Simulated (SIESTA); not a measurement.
**A series of single points on TlCl**

System: TlCl (Pm-3m, 2 atoms in the cell).
Method: Kohn-Sham DFT of a periodic cell, PBE, SG15 1.2, converted to PSML, no spin polarisation (SIESTA 5.4.2).

The 7 runs differ only in the geometry, by an even scaling of the cell at fixed fractional positions. The structure derives from an entry of the Crystallography Open Database.

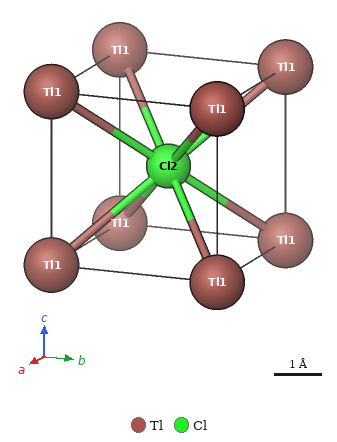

Figure 1. The structure of run 4 (ball-and-stick view of the cell of the calculation, seen slightly off an axis; atoms are numbered from 1 in the order of the input).

## Input of run 4
```
SystemName                      TlCl
SystemLabel                     TlCl
NumberOfSpecies                 2
NumberOfAtoms                   2
%block ChemicalSpeciesLabel
  1  81 Tl
  2  17 Cl
%endblock ChemicalSpeciesLabel

LatticeConstant                 1.0 Ang
%block LatticeVectors
     3.8340000000     0.0000000000     0.0000000000
     0.0000000000     3.8340000000     0.0000000000
     0.0000000000     0.0000000000     3.8340000000
%endblock LatticeVectors
AtomicCoordinatesFormat         Fractional
%block AtomicCoordinatesAndAtomicSpecies
     0.0000000000     0.0000000000     0.0000000000  1  Tl
     0.5000000000     0.5000000000     0.5000000000  2  Cl
%endblock AtomicCoordinatesAndAtomicSpecies

%block kgrid.MonkhorstPack
    7   0   0  0.0
    0   7   0  0.0
    0   0   7  0.0
%endblock kgrid.MonkhorstPack
XC.Functional                   GGA
XC.Authors                      PBE
PAO.BasisSize                   DZP
PAO.EnergyShift                 0.002 Ry
Mesh.Cutoff                     800 Ry
OccupationFunction              FD
ElectronicTemperature           0.05 eV
MaxSCFIterations                120
SCF.MustConverge                false
SCF.Mixer.Method                Pulay
SCF.Mixer.Weight                0.25
SCF.Mixer.History               8
SCF.DM.Tolerance                5.0e-05
SCF.H.Tolerance                 1.0e-03 eV
WriteForces                     true
Charge.Mulliken                 end
%block PAO.Basis
  Tl 4
  n=6 0 2
    6.789 0.000
  n=6 1 2
    9.500 0.000
  n=5 2 1
    4.724
  n=6 2 1
    9.500
%endblock PAO.Basis
```

Command:
```bash
siesta < TlCl.fdf > TlCl.out 2>&1
```

Run 6 differs from it as follows:
```diff
-     3.8340000000     0.0000000000     0.0000000000
-     0.0000000000     3.8340000000     0.0000000000
-     0.0000000000     0.0000000000     3.8340000000
+     3.8844531542     0.0000000000     0.0000000000
+     0.0000000000     3.8844531542     0.0000000000
+     0.0000000000     0.0000000000     3.8844531542
```

## Results, with one run withheld

```tsv
run	volume per atom (Å³)	free energy per atom, from the lowest run given (meV)	pressure (GPa)	gap on the mesh (eV)
1	26.488	24.47	3.27	2.47
2	27.052	14.42	2.39	2.50
3	27.615	7.57	1.55	2.52
4	28.179	2.95	1.12	2.55
5	28.743	0.00	0.49	2.57
6	29.306	?	?	?
7	29.870	0.52	−0.36	2.62
```

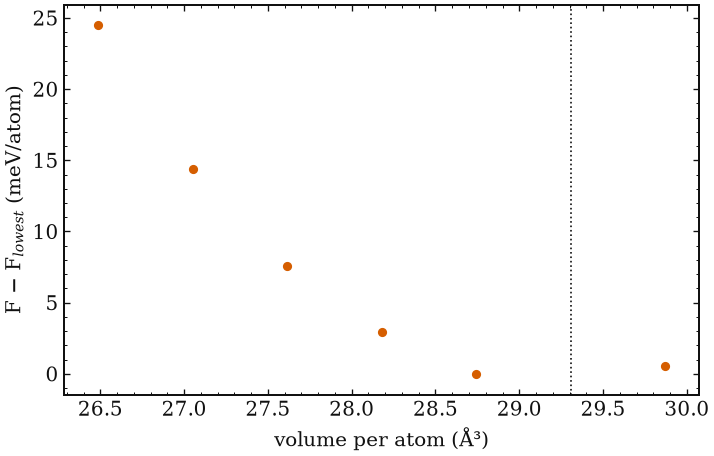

Figure 2. Free energy per atom of the runs given; the dotted line marks run 6.

Estimate the energy of run 6 from the others.

A cubic polynomial in V^(−2/3) (the Birch–Murnaghan form), fitted to the 6 runs given, misses them by at most 0.18 meV per atom. With x = V^(−2/3) − 0.10857 Å⁻², it reads F = 4.3855 + 3075.1 x + 4.8817e+05 x² + 2.0962e+06 x³ (meV per atom). At run 6 it gives −0.51 meV per atom, and the run itself gives −0.46. The slope of the fit gives a pressure −dF/dV of −0.05 GPa there, and the run prints −0.16 GPa. The two needn't agree exactly: the fit is approximate, and the printed stress carries an error of its own. The fit has its minimum at 29.243 Å³ per atom, where V d²F/dV² gives 25.3 GPa: the bulk modulus at this level, since symmetry fixes the shape and the positions. The gap on the mesh goes, without turning, from 2.47 eV in run 1 to 2.62 eV in run 7; run 6 has 2.60 eV. These are gaps of this functional on this mesh, which can miss the band edges; they aren't the measured gap.

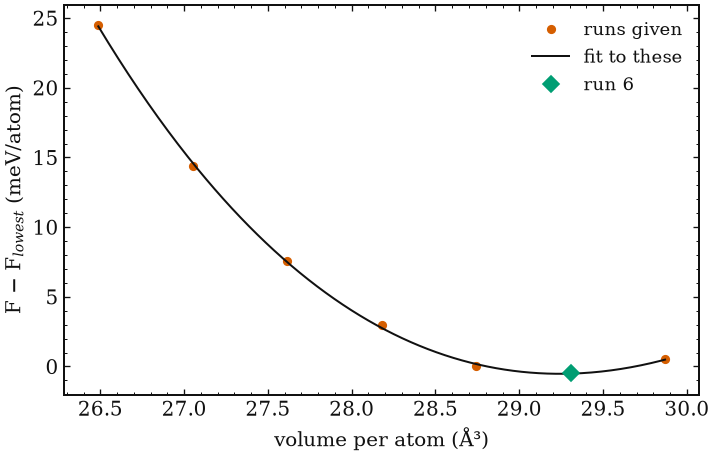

Figure 3. The fit and the withheld run.

## Some lines of the output (run 6)
```
[...]
outcell: Cell volume (Ang**3)        :     58.6124
stepf: Fermi-Dirac step function
siesta: Etot    =     -1716.916101
siesta: FreeEng =     -1716.916101
        iscf     Eharris(eV)        E_KS(eV)     FreeEng(eV)     dDmax    Ef(eV) dHmax(eV)
siesta: E_KS(eV) =            -1717.4381
siesta: E_KS - E_eggbox =     -1717.4381
siesta: Etot    =     -1717.438066
siesta: FreeEng =     -1717.438066
siesta:         Fermi =      -4.837769
siesta: Cell volume =         58.612422 Ang**3
    Orbital volume contribution        =           2.436251 eV
```

Notes: Points of doubt noted for this run: mulliken charges of long orbitals. Spin–orbit coupling is left out, which matters for Tl. With a small basis of atomic orbitals these values can differ much from converged plane-wave results.

Timing: 7 timed runs behind this (PBE single point; inputs of 2 atoms) took 65 to 76 s of wall time each (median 69 s), on one thread of Arm Neoverse V1. Launch command of the longest: `siesta TlCl.fdf > TlCl.out 2>&1`. The hosts were shared, so the times are rough.
